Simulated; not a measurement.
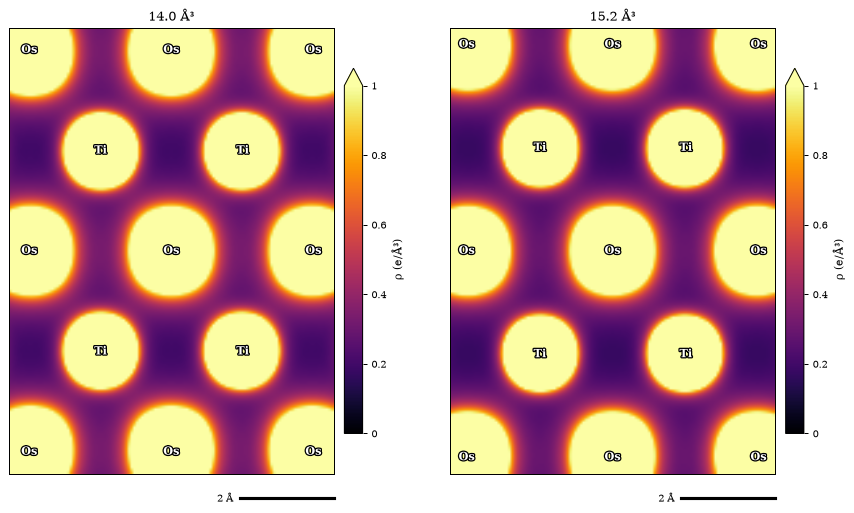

TiOs. The valence pseudo-density of cells scaled evenly to different volumes (given per atom above each panel), on the (11̄0) plane of each (indices in the axes of the cell below), at one length scale and on one colour scale.

The calculation used Kohn-Sham DFT of a periodic cell, PBEsol, built-in PAW.

The density is the valence pseudo-density of a PAW calculation; it isn't the true density close to the nuclei.

The largest cell:

```
Os Ti
1.0
     3.12053    0.00000    0.00000
     0.00000    3.12053    0.00000
     0.00000    0.00000    3.12053
Os Ti
1 1
Cartesian
  0.0000 0.0000 0.0000
  1.5603 1.5603 1.5603
```

| volume (Å³/atom) | Ti–Os contact in the plane (Å) | ρ at its midpoint (e/Å³) | pressure (GPa) | 
| --- | --- | --- | --- |
| 14.02 | 2.631 | 0.402 | 6.5 | 
| 14.32 | 2.649 | ? | ? | 
| 15.19 | 2.702 | 0.362 | −13.3 | 

Question: What values belong in the row with question marks?

Answer: Over the known rows ln ρ falls by 1.48 per Å of Ti–Os distance (the line through the two), which gives 0.391 e/Å³ at 2.649 Å; the calculation gives 0.392 e/Å³. For the pressure, a straight line in volume between the neighbouring rows gives 1.4 GPa; the calculation gives 0.7, lower because pressure rises ever faster on compression.

Run times: 3 timed runs behind this (PBEsol single point; inputs of 2 atoms) took 1.2 s of wall time each, on 2 threads of Arm Neoverse V1. Launch command: `dft run input.yaml --threads 2 --pin off --max-ram 5632MiB --backend cpu --events-out ev --progress --plain --runs-dir out`. The hosts were shared, so the times are rough. The program was a development build.
